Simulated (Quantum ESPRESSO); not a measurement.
# Energy of AlRh along an even scaling of the cell

System: AlRh (Pm-3m, 2 atoms in the cell).
Method: Kohn-Sham DFT of a periodic cell, PBE, SSSP 1.3 efficiency PBE, no spin polarisation (Quantum ESPRESSO 7.5).

The 7 runs differ only in the geometry, by an even scaling of the cell at fixed fractional positions. The structure derives from a Materials Project entry.

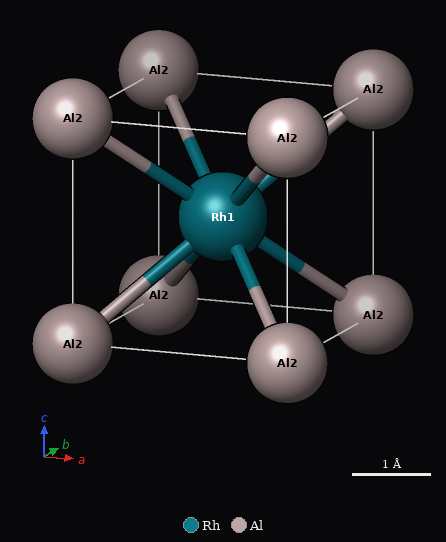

Figure 1. The structure of run 4 (ball-and-stick view of the cell of the calculation, seen slightly off an axis; atoms are numbered from 1 in the order of the input).

**Input of run 4**
```
&CONTROL
  calculation = 'scf'
  prefix = 'pwscf'
  outdir = './tmp'
  pseudo_dir = './pseudo'
  tprnfor = .true.
  tstress = .true.
  disk_io = 'low'
/
&SYSTEM
  ibrav = 0
  nat = 2
  ntyp = 2
  ecutwfc = 60
  ecutrho = 440
  nbnd = 16
  occupations = 'smearing'
  smearing = 'fd'
  degauss = 0.00367493
/
&ELECTRONS
  conv_thr = 4d-10
  electron_maxstep = 120
  mixing_beta = 0.5
/
ATOMIC_SPECIES
Rh   102.9055 Rh_ONCV_PBE-1.0.oncvpsp.upf
Al    26.9815 Al.pbe-n-kjpaw_psl.1.0.0.UPF
CELL_PARAMETERS angstrom
   2.9773224700    0.0000000000    0.0000000000
   0.0000000000    2.9773224700    0.0000000000
   0.0000000000    0.0000000000    2.9773224700
ATOMIC_POSITIONS crystal
Rh     0.5000000000    0.5000000000    0.5000000000
Al     0.0000000000    0.0000000000    0.0000000000
K_POINTS automatic
9 9 9 0 0 0
```

**File pp_density.in of run 4**
```
&INPUTPP
  prefix = 'pwscf'
  outdir = './tmp'
  filplot = 'density.dat'
  plot_num = 0
/
&PLOT
  nfile = 1
  filepp(1) = 'density.dat'
  iflag = 3
  output_format = 6
  fileout = 'density.cube'
/
```

**File pp_potential.in of run 4**
```
&INPUTPP
  prefix = 'pwscf'
  outdir = './tmp'
  filplot = 'potential.dat'
  plot_num = 11
/
&PLOT
  nfile = 1
  filepp(1) = 'potential.dat'
  iflag = 3
  output_format = 6
  fileout = 'potential.cube'
/
```

Command:
```bash
OMP_NUM_THREADS=1 pw.x -in pw.in > pw.out
OMP_NUM_THREADS=1 pp.x -in pp_density.in > pp_density.out
OMP_NUM_THREADS=1 pp.x -in pp_potential.in > pp_potential.out
```

Run 3 has the same physical settings and fractional positions; its lattice vectors (Å) are:
```
   2.957340    0.000000    0.000000
   0.000000    2.957340    0.000000
   0.000000    0.000000    2.957340
```

**Results, with one run withheld**

| run | volume per atom (Å³) | free energy per atom, from the lowest run given (meV) | pressure (GPa) |
| --- | --- | --- | --- |
| 1 | 12.404 | 63.05 | 19.62 |
| 2 | 12.668 | 34.87 | 13.92 |
| 3 | 12.932 | ? | ? |
| 4 | 13.196 | 4.20 | 4.26 |
| 5 | 13.460 | 0.00 | 0.16 |
| 6 | 13.724 | 2.22 | −3.52 |
| 7 | 13.988 | 10.18 | −6.81 |

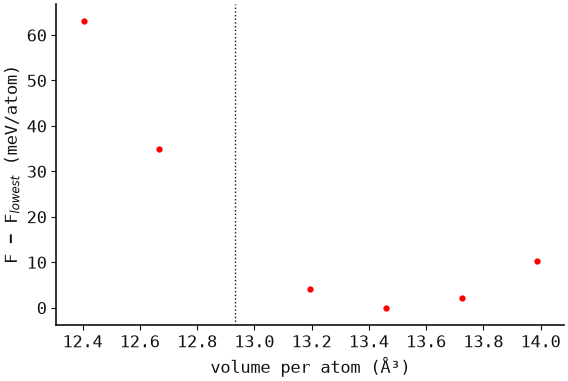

Figure 2. Free energy per atom of the runs given; the dotted line marks run 3.

What should run 3 give?

A cubic polynomial in V^(−2/3) (the Birch–Murnaghan form), fitted to the 6 runs given, misses them by at most 0.01 meV per atom. With x = V^(−2/3) − 0.17886 Å⁻², it reads F = 3.541 + 2941 x + 6.0269e+05 x² + 8.4068e+05 x³ (meV per atom). At run 3 it gives 15.55 meV per atom, and the run itself gives 15.56. The slope of the fit gives a pressure −dF/dV of 9.22 GPa there, and the run prints 8.83 GPa. The two needn't agree exactly: the fit is approximate, and the printed stress is taken on a finite basis. The fit has its minimum at 13.497 Å³ per atom, where V d²F/dV² gives 196 GPa: the bulk modulus at this level, since symmetry fixes the shape and the positions.

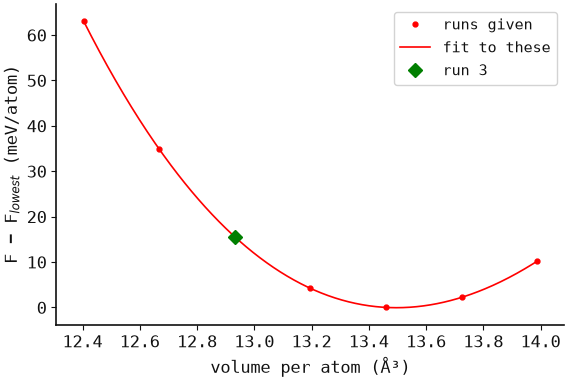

Figure 3. The fit and the withheld run.

**Some lines of the output (run 3)**
```
[...]
     unit-cell volume          =     174.5421 (a.u.)^3
     number of k points=    35  Fermi-Dirac smearing, width (Ry)=  0.0037
     total energy              =    -256.56195491 Ry
     total energy              =    -256.57972337 Ry
     total energy              =    -256.58711086 Ry
     total energy              =    -256.58739320 Ry
     total energy              =    -256.58740146 Ry
     total energy              =    -256.58740382 Ry
     total energy              =    -256.58740386 Ry
     the Fermi energy is    17.9109 ev
!    total energy              =    -256.58740386 Ry
     The total energy is F=E-TS. E is the sum of the following terms:
     Computing stress (Cartesian axis) and pressure
          total   stress  (Ry/bohr**3)                   (kbar)     P=       88.27
```

Time and hardware: 7 timed runs behind this (PBE single point; inputs of 2 atoms) took 11 to 14 s of wall time each (median 12 s), on one thread of Arm Neoverse V2. The hosts were shared, so the times are rough.
